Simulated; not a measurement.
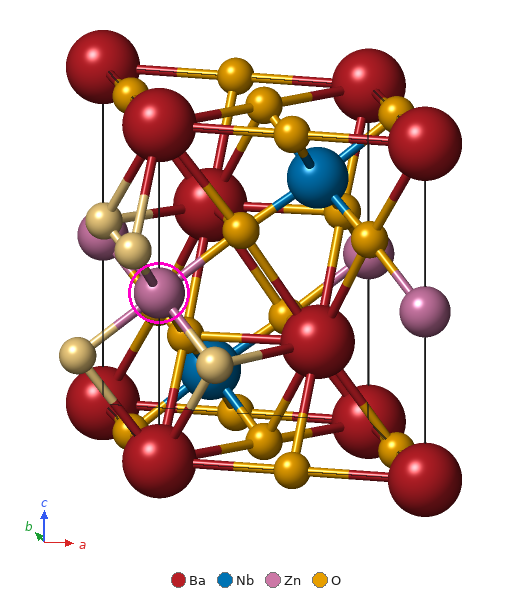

Ball-and-stick model, viewed slightly off an axis. One conventional unit cell is framed, with atoms on its boundary repeated. The neighbours of the ringed atom that lie outside the box are added in fainter colours.

Bonds are drawn for Ba–O up to 3.65 Å, Nb–O up to 2.46 Å, O–Zn up to 2.44 Å (cut-off distances).

The composition is Ba3Nb2ZnO9.

Q: How far does the bonding extend?

A: The bonds build a three-dimensional framework.

Q: Which atom does the ring mark, and what are its neighbours?

A: It is the only zinc atom in the cell, bonded to six O in an octahedral arrangement.

The initial geometry was a structure listed in the Materials Project. Earlier steps of the study may have refined or changed the cell and positions. The program was used for an electronic-structure calculation on it.

Timing: the run behind this (15 atoms in its input) took 4.6 min on one thread of Arm Neoverse V1. The host was shared, and the program was a development build.
